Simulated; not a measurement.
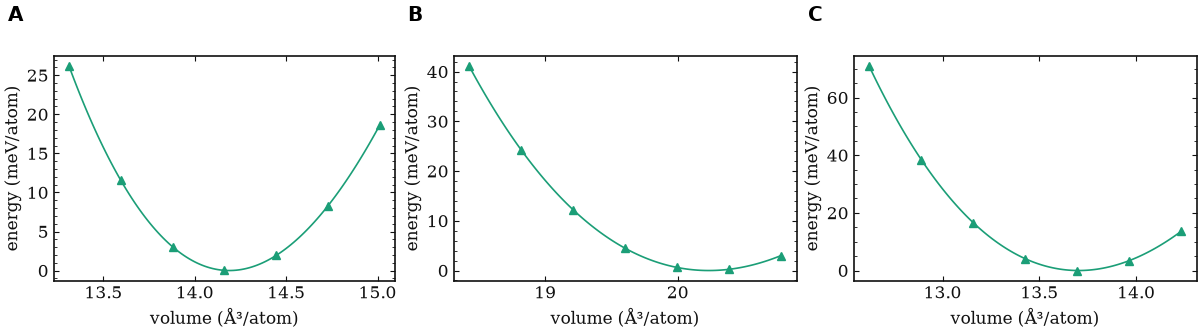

Each panel shows the energy against volume for one of these solids: AlIr, Pm-3m (No. 221); TiSi₂, Immm (No. 71); ZnS, P6_3mc (No. 186).

Computed with an electronic-structure code: all-electron LAPW DFT, no spin polarisation; energies at scaled volumes of the given cell, shape and fractions fixed, counted from the fit's minimum, third-order Birch-Murnaghan fit. Level: PBE.

Question: Match the panels to the solids.

Answer: A is TiSi₂ (energy from 0.02 meV/atom to 26.16 meV/atom, V0 14.19 Å³/atom, B0 138 GPa); B is ZnS (energy from 0.25 meV/atom to 41.08 meV/atom, V0 20.23 Å³/atom, B0 68.9 GPa); C is AlIr (energy from 0.00 meV/atom to 70.87 meV/atom, V0 13.7 Å³/atom, B0 228 GPa).

For TiSi₂, limits of the calculation: shape and atomic fractions are frozen while scaling, which makes layered, chain and framework solids too stiff.

For ZnS, limits of the calculation: shape and atomic fractions are frozen while scaling, which makes layered, chain and framework solids too stiff.

Cost: 3 timed runs behind this (PBE equation of state; inputs of 2 to 4 atoms) took 43 s to 3.6 min of wall time each, on 1 to 2 threads of various Arm Neoverse and Intel Xeon processors. The hosts were shared, so the times are rough. The program was a development build.
